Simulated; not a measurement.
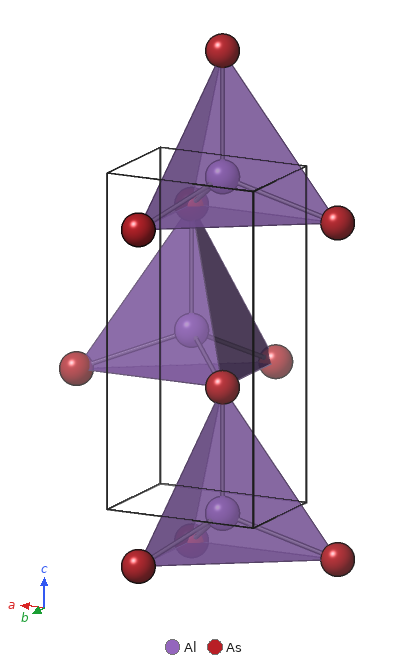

We look at a polyhedral model of the crystal from a general direction. The parallelepiped is the simulation cell. A few atoms beyond the faces are included.

Input deck:
```yaml
crystal:
  lattice:
    - [4.0174228979, 0.0, 0.0]
    - [-2.008711449, 3.4791902873, 0.0]
    - [0.0, 0.0, 6.6054301353]
  atoms:
    - { symbol: Al, position: [0.66666667, 0.33333333, 0.50058814] }
    - { symbol: Al, position: [0.33333333, 0.66666667, 0.00058814] }
    - { symbol: As, position: [0.66666667, 0.33333333, 0.87491186] }
    - { symbol: As, position: [0.33333333, 0.66666667, 0.37491186] }
basis:
  ecutwfc: 420
kpoints:
  mp_grid: { grid: [9, 9, 4] }
hamiltonian:
  xc: pbe
scf:
  occupations: { method: gaussian, width: 0.02 }
output:
  forces: true
  stress: true
  eigenvalues: true
```

Results below were computed with an electronic-structure code, DFT PBE, scalar-relativistic, plane waves, PAW; the settings were a basis cut at 420 eV, k-grid 9×9×4, Gaussian smearing of 0.02 eV, no spin polarisation.

Question: How large a gap does the method give, if there is one?

Answer: A semiconductor at this level, with a gap of 1.75 eV on the k-mesh (the true edges may lie between mesh points, so the gap can be somewhat smaller).

Question: What is the computed pressure?

Answer: The computed pressure is 1.2 GPa (compressed: it would expand).

The model was built from a structure listed in the Materials Project, with elements exchanged, so it need not be a known form of the compound. The cell was then strained or its atoms displaced on purpose. A calculation with the program used it as input.

The PBE single point behind this (4 atoms in its input) needed 5.1 s of wall time on one thread (processor not recorded). The program was a development build.
